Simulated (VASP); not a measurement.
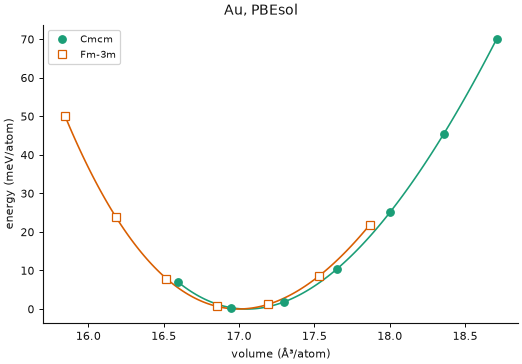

Energy against volume, with one curve for each structure, for Au. Each energy curve has its own zero, so the curves don't rank the structures.

Settings that differ: Cmcm: k mesh 11×11×6; Fm-3m: k mesh 11×11×11.

The fitted equilibrium volumes, smallest first, are Fm-3m 16.997, Cmcm 17.052 Å³/atom. The fitted bulk moduli, smallest first, are Cmcm 172.1, Fm-3m 175.6 GPa.

How it was computed, with VASP 6.6.1: plane-wave DFT, no spin polarisation; energies at scaled volumes of the given cell, shape and fractions fixed, counted from the fit's minimum, third-order Birch-Murnaghan fit. Level: PBEsol.

occupations Fermi–Dirac; smearing width 0.05 eV; potentials VASP PAW PBE potentials, recommended; wave cutoff 520 eV.

Keep in mind: spin-orbit coupling left out, heavy elements; the atomic fractions, and in a volume scan the shape, are frozen while scaling, which makes layered, chain and framework solids too stiff.

Wall-clock times: PBEsol single point (2 runs), 9.2 to 20 s each; PBEsol equation of state (14 runs), 8.8 s to 2.5 min each. They ran on one MPI rank of Intel Xeon 6975P-C (Granite Rapids) or Intel Xeon Platinum 8259CL (Skylake/Cascade Lake). This isn't a like-for-like benchmark. The hosts were shared, so the times are rough.
